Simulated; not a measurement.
Misses of the computed equilibrium volume against measured values for 10 crystals, in order of the measured value (5.91 to 33.71 Å³/atom). Calculated with an electronic-structure code for static lattices; spin-orbit coupling is off unless named.

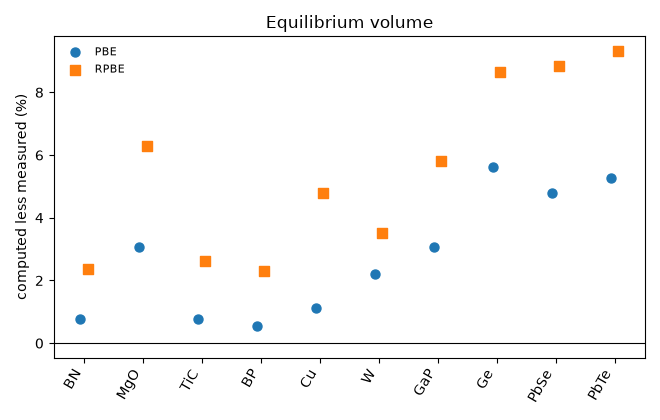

Question: Read the plot: how do the levels err?

Answer: PBE lies closest. Mean absolute errors: PBE 2.7, RPBE 5.4 %; mean signed errors: PBE +2.7, RPBE +5.4. The worst miss is RPBE on PbTe (+9.3). Measured values as reported or quoted in arxiv:2311.02034; COD entry, doi:10.1107/S0108270187091509; COD entry, doi:10.1107/S0021889875010965; arxiv:1906.04101; arxiv:cond-mat/0702656; pmc:10995952, doi:10.1021/acs.cgd.3c01337; pmc:10701875, doi:10.1021/acsomega.3c06502; arxiv:1807.05012; pmc:10490242, doi:10.3390/nano13172448; pmc:8230697, doi:10.3390/ma14123222.

Run times: 20 timed runs behind this needed 13 s to 2.6 min of wall time each (median 28 s), on one thread of various AMD EPYC, Arm Neoverse and Intel Xeon processors. The hosts were shared, and the program was a development build.
